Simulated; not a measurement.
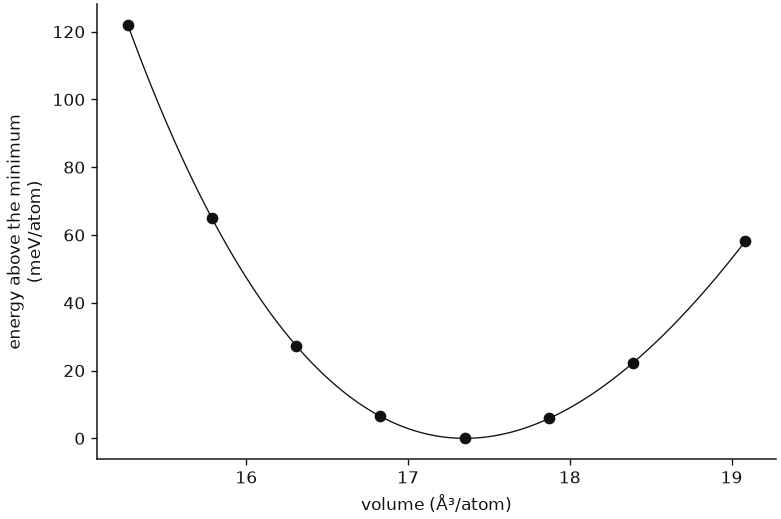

Plotted: energy above the minimum against volume.

Computed with an electronic-structure code: third-order Birch-Murnaghan fit to density functional energies at scaled volumes of the given relaxed cell, shape and atoms relaxed at each volume (as far as symmetry leaves them free); energies count from the fitted minimum; plane waves with PAW datasets, Γ-centred k mesh. Level: PBEsol, no spin polarisation.

**For which of these solids was it computed?**
A. Bi₂Te₃, R-3m (No. 166)
B. CsSnI₃, Pm-3m (No. 221)
C. Ti₃Sn, P6_3/mmc (No. 194)

C, Ti₃Sn: energy above the minimum from 0.0 meV/atom to 121.9 meV/atom, V0 17.35 Å³/atom, B0 126 GPa. The others give: Bi₂Te₃, energy above the minimum from −0.1 meV/atom to 15.8 meV/atom, V0 33.6 Å³/atom, B0 32.2 GPa; CsSnI₃, energy above the minimum from 0.0 meV/atom to 10.7 meV/atom, V0 46.21 Å³/atom, B0 17.9 GPa.

For Bi₂Te₃, limits of the calculation: a crossing between the sampled k points may be missed; pressure derivative unusual.

For CsSnI₃, limits of the calculation: a crossing between the sampled k points may be missed; the gap is small or closes, and spin-orbit coupling could change it; narrow smearing for a metal.

Cost: 17 of the runs behind this (inputs of 5 to 8 atoms) took 5.8 s to 5.8 min of wall time each (median 12 s), on 1 to 2 threads of various AMD EPYC, Arm Neoverse and Intel Xeon processors. The hosts were shared, and the program was a development build.
